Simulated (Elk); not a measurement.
**A series of single points on LuHg**

System: LuHg (Pm-3m, 2 atoms in the cell).
Method: Kohn-Sham DFT of a periodic cell, PBE, APW+lo converged, no spin polarisation (Elk 11.2.3 (patched build)).

The 6 runs differ only in the geometry, by an even scaling of the cell at fixed fractional positions. The structure derives from an entry of the Crystallography Open Database.

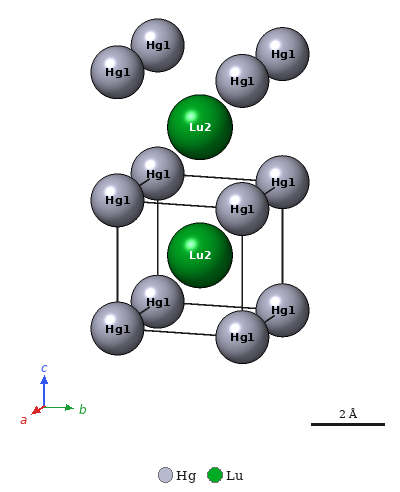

Figure 1. The structure of run 4 (spheres-only view of the cell of the calculation, repeated 1 × 1 × 2, seen slightly off an axis; atoms are numbered from 1 in the order of the input). An atom can appear more than once, as a periodic image.

## The input (elk.in) of run 4
```
tasks
  0

xctype
  20

rgkmax
  10.0

gmaxvr
  20.0

lmaxapw
  10

lmaxo
  8

nrmtscf
  1.5

nxlo
  2

lorbcnd
  .true.

nempty
  8

epspot
  1e-06

epsengy
  1e-05

maxscl
  120

stype
  3

swidth
  0.001837466

tforce
  .true.

sppath
  './'

avec
  6.86138412349 0.00000000000 0.00000000000
  0.00000000000 6.86138412349 0.00000000000
  0.00000000000 0.00000000000 6.86138412349

atoms
  2
  'Hg.in'
  1
  0.0000000000 0.0000000000 0.0000000000   0.000 0.000 0.000
  'Lu.in'
  1
  0.5000000000 0.5000000000 0.5000000000   0.000 0.000 0.000

ngridk
  7 7 7
```

## Species file Hg.in of run 4
```
 'Hg'                                       : spsymb
 'mercury'                                  : spname
  -80.0000                                  : spzn
   365653.2015                              : spmass
  0.223607E-06    2.7700    36.5968    700    : rminsp, rmt, rmaxsp, nrmt
  22                                        : nstsp
   1   0   1   2.00000  T                   : nsp, lsp, ksp, occsp, spcore
   2   0   1   2.00000  T
   2   1   1   2.00000  T
   2   1   2   4.00000  T
   3   0   1   2.00000  T
   3   1   1   2.00000  T
   3   1   2   4.00000  T
   3   2   2   4.00000  T
   3   2   3   6.00000  T
   4   0   1   2.00000  T
   4   1   1   2.00000  T
   4   1   2   4.00000  T
   4   2   2   4.00000  T
   4   2   3   6.00000  T
   4   3   3   6.00000  T
   4   3   4   8.00000  T
   5   0   1   2.00000  T
   5   1   1   2.00000  F
   5   1   2   4.00000  F
   5   2   2   4.00000  F
   5   2   3   6.00000  F
   6   0   1   2.00000  F
   1                                        : apword
    0.1500   0  F                           : apwe0, apwdm, apwve
   0                                        : nlx
   5                                        : nlorb
   0   2                                    : lorbl, lorbord
    0.1500   0  F                           : lorbe0, lorbdm, lorbve
    0.1500   1  F
   1   2                                    : lorbl, lorbord
    0.1500   0  F                           : lorbe0, lorbdm, lorbve
    0.1500   1  F
   2   2                                    : lorbl, lorbord
    0.1500   0  F                           : lorbe0, lorbdm, lorbve
    0.1500   1  F
   1   2                                    : lorbl, lorbord
    0.1500   0  F                           : lorbe0, lorbdm, lorbve
   -2.2710   0  T
   2   2                                    : lorbl, lorbord
    0.1500   0  F                           : lorbe0, lorbdm, lorbve
   -0.3442   0  T
```

## Species file Lu.in of run 4
```
 'Lu'                                       : spsymb
 'lutetium'                                 : spname
  -71.0000                                  : spzn
   318945.3298                              : spmass
  0.237356E-06    2.7700    57.8887    700    : rminsp, rmt, rmaxsp, nrmt
  21                                        : nstsp
   1   0   1   2.00000  T                   : nsp, lsp, ksp, occsp, spcore
   2   0   1   2.00000  T
   2   1   1   2.00000  T
   2   1   2   4.00000  T
   3   0   1   2.00000  T
   3   1   1   2.00000  T
   3   1   2   4.00000  T
   3   2   2   4.00000  T
   3   2   3   6.00000  T
   4   0   1   2.00000  T
   4   1   1   2.00000  T
   4   1   2   4.00000  T
   4   2   2   4.00000  T
   4   2   3   6.00000  T
   4   3   3   6.00000  F
   4   3   4   8.00000  F
   5   0   1   2.00000  F
   5   1   1   2.00000  F
   5   1   2   4.00000  F
   5   2   2   1.00000  F
   6   0   1   2.00000  F
   1                                        : apword
    0.1500   0  F                           : apwe0, apwdm, apwve
   0                                        : nlx
   7                                        : nlorb
   0   2                                    : lorbl, lorbord
    0.1500   0  F                           : lorbe0, lorbdm, lorbve
    0.1500   1  F
   1   2                                    : lorbl, lorbord
    0.1500   0  F                           : lorbe0, lorbdm, lorbve
    0.1500   1  F
   2   2                                    : lorbl, lorbord
    0.1500   0  F                           : lorbe0, lorbdm, lorbve
    0.1500   1  F
   3   2                                    : lorbl, lorbord
    0.1500   0  F                           : lorbe0, lorbdm, lorbve
    0.1500   1  F
   3   2                                    : lorbl, lorbord
    0.1500   0  F                           : lorbe0, lorbdm, lorbve
   -0.3291   0  T
   0   2                                    : lorbl, lorbord
    0.1500   0  F                           : lorbe0, lorbdm, lorbve
   -2.2383   0  T
   1   2                                    : lorbl, lorbord
    0.1500   0  F                           : lorbe0, lorbdm, lorbve
   -1.0908   0  T
```

Command:
```bash
OMP_NUM_THREADS=2 elk
```

Run 5 has the same physical settings and fractional positions; its lattice vectors (Å) are:
```
   3.654466    0.000000    0.000000
   0.000000    3.654466    0.000000
   0.000000    0.000000    3.654466
```

## Results, with one run withheld

| run | volume per atom (Å³) | free energy per atom, from the lowest run given (meV) |
| --- | --- | --- |
| 1 | 22.056 | 56.40 |
| 2 | 22.526 | 33.69 |
| 3 | 22.995 | 17.14 |
| 4 | 23.934 | 0.00 |
| 5 | 24.403 | ? |
| 6 | 24.872 | 0.61 |

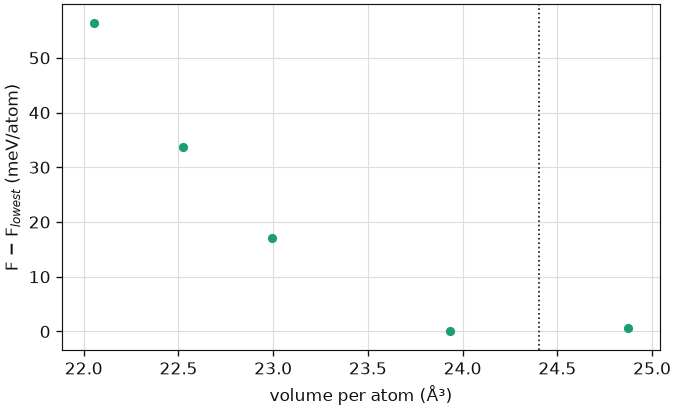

Figure 2. Free energy per atom of the runs given; the dotted line marks run 5.

What should run 5 give?

A cubic polynomial in V^(−2/3) (the Birch–Murnaghan form), fitted to the 5 runs given, misses them by at most 0.01 meV per atom. With x = V^(−2/3) − 0.12279 Å⁻², it reads F = 10.711 + 6589.2 x + 8.8296e+05 x² + 2.1892e+06 x³ (meV per atom). At run 5 it gives −1.68 meV per atom, and the run itself gives −1.63. The fit has its minimum at 24.358 Å³ per atom, where V d²F/dV² gives 71.1 GPa: the bulk modulus at this level, since symmetry fixes the shape and the positions.

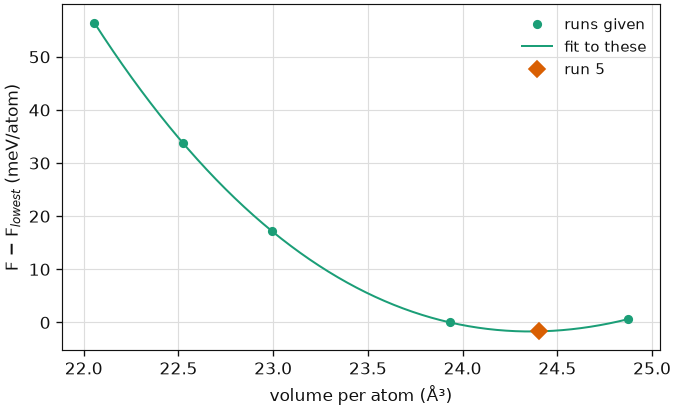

Figure 3. The fit and the withheld run.

## End of the output (run 5)
```
[...]

Charges :
 core                        :    108.0000000
 valence                     :    43.00000000
 interstitial                :    2.876238069
 muffin-tins (core leakage)
  species : 1 (Hg)
   atom 1                    :    79.06693038     (  0.8264005960E-04)
  species : 2 (Lu)
   atom 1                    :    69.05683155     ( -0.2949149973E-06)
 total in muffin-tins        :    148.1237619
 total calculated charge     :    151.0000251
 total charge                :    151.0000000
 error                       :   0.2514272003E-04

┌──────────────────────────────┐
│ Self-consistent loop stopped │
└──────────────────────────────┘

Wrote STATE.OUT

Warning : forces can be off the total's slope at a low rgkmax or by a GGA

Forces :
 species :    1 (Hg)
  atom :    1
   Hellmann-Feynman          :    -0.00000000   -0.00000000    0.00000000
   IBS                       :     0.00000000    0.00000000    0.00000000
   total force               :     0.00000000   -0.00000000    0.00000000
   total magnitude           :     0.00000000
 species :    2 (Lu)
  atom :    1
   Hellmann-Feynman          :    -0.00000000    0.00000000    0.00000000
   IBS                       :     0.00000000   -0.00000000    0.00000000
   total force               :    -0.00000000    0.00000000    0.00000000
   total magnitude           :     0.00000000
```

Warnings of the run: forces can be off the total's slope: 2 to 8 per cent in diamond at rgkmax 7 and under, 4e-4 Ha/bohr in iron by PBE: check them with a larger rgkmax. Spin–orbit coupling is left out, which matters for Hg.

Cost: 6 timed runs behind this (PBE equation of state; inputs of 2 atoms) took 26 to 30 s of wall time each (median 29 s), on 2 threads of Arm Neoverse V2. The hosts were shared, so the times are rough.
